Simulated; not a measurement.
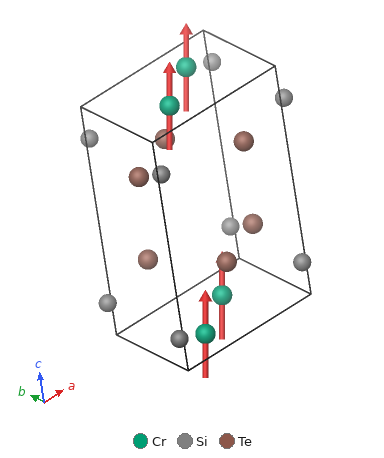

Structure drawing (spheres-only), viewed slightly off an axis. The parallelepiped is the cell (the run's own, in a reduced setting). Arrows are the site magnetic moments above 0.25 μB (those induced on non-metal atoms are left out); longer means larger, and red and blue are up and down (without spin-orbit coupling the axis itself is arbitrary).

This is the state reached for CrSiTe3. Electronic-structure method: unnamed code, DFT PBEsol, scalar-relativistic, plane waves, PAW. Parameters: plane waves up to 420 eV, k-points about 0.18 Å⁻¹ apart, Gaussian smearing of 0.02 eV, collinear spins.

Which kind of magnetic order is this?

Answer. Ferromagnetic (within this cell). Site moments: 2 Cr +3.0 μB. The net spin moment of the whole cell is 6.0 μB.

The initial geometry was a structure listed in the Materials Project. The structure drawn was relaxed with the program, DFT PBEsol, scalar-relativistic, plane waves, PAW.

The PBEsol cell relaxation behind this (10 atoms in its input) took 8.6 min of wall time on 2 threads of Intel Xeon Platinum 8488C (Sapphire Rapids), with a peak memory of 1.7 GiB. The host was shared with other jobs. The program was a development build.
